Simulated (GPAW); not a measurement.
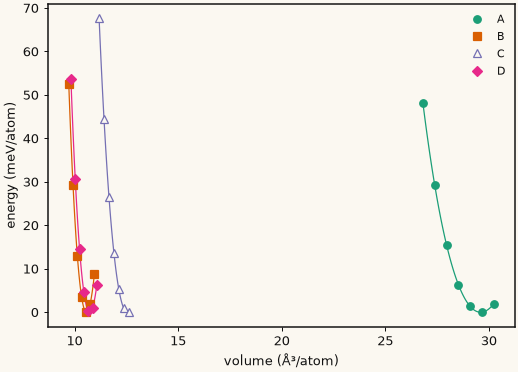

The figure shows the energy against volume, with one curve for each compound, for AlN, InAs, SiC and ZnO (all in space group P6_3mc (No. 186)). The labels are replaced by letters.

Computed with GPAW 26.7.0: PAW DFT in plane waves, on a grid or in atomic orbitals, no spin polarisation; energies at scaled volumes of the given cell, shape and fractions fixed, counted from the fit's minimum, third-order Birch-Murnaghan fit. Level: PBE.

- occupations: Fermi–Dirac
- smearing width: 0.05 eV
- potentials: GPAW PAW data sets (gpaw data 1.2.1)

Which letter stands for which compound?

Answer. A: InAs; B: SiC; C: ZnO; D: AlN.

Keep in mind: coarse k mesh (ZnO); grid eggbox errors; the atomic fractions, and in a volume scan the shape, are frozen while scaling, which makes layered, chain and framework solids too stiff.

Cost: 4 timed runs behind this (PBE equation of state; inputs of 4 atoms) needed 3.7 to 9.2 min of wall time each, on one thread of various Arm Neoverse and Intel Xeon processors. The hosts were shared, so the times are rough.
